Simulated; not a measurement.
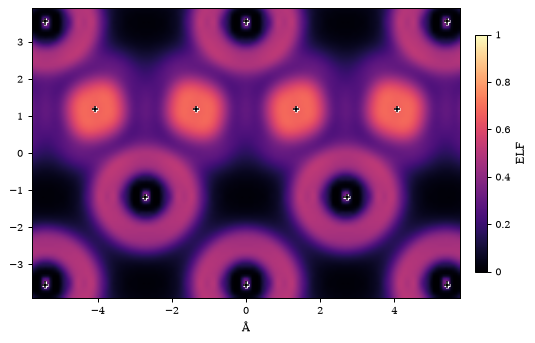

The ELF on a plane through atoms (crosses mark nuclei in the plane).

Theory: DFT, LDA, PAW with the program's default frozen-core files, scalar-relativistic.

Candidates:
A. TePt, a = 4.10 Å, b = 4.10 Å, c = 5.43 Å, α = 90.00°, β = 90.00°, γ = 120.00°. Space group P6₃/mmc; computed pressure about 11 GPa in this cell.
B. Sb$_{2}$Au, a = 4.75 Å, b = 4.75 Å, c = 6.66 Å, α = 90.00°, β = 90.00°, γ = 90.00°. Space group I4/mmm; changed on purpose from its base cell (equal xx and yy strain of +1 %, PAW files); computed without spin polarisation.
C. TiRh$_{3}$, a = 3.83 Å, b = 3.83 Å, c = 3.83 Å, α = 90.00°, β = 90.00°, γ = 90.00°. Space group Pm-3m; computed pressure about −13 GPa in this cell; computed without spin polarisation.

> Which system is this?

Candidate A: TePt on the (110) plane of the conventional cell, which holds Te and Pt. Te–Pt (2.73 Å): the ELF is about 0.40 at the midpoint and 0.30 at its lowest between the atoms; no localised pair shows between them.

Timing: 3 timed runs behind this (inputs of 3 to 4 atoms) took 9 to 14 s of wall time each, on one thread of Arm Neoverse V1 or Arm Neoverse V2. The hosts were shared with other jobs. The program was a development build.
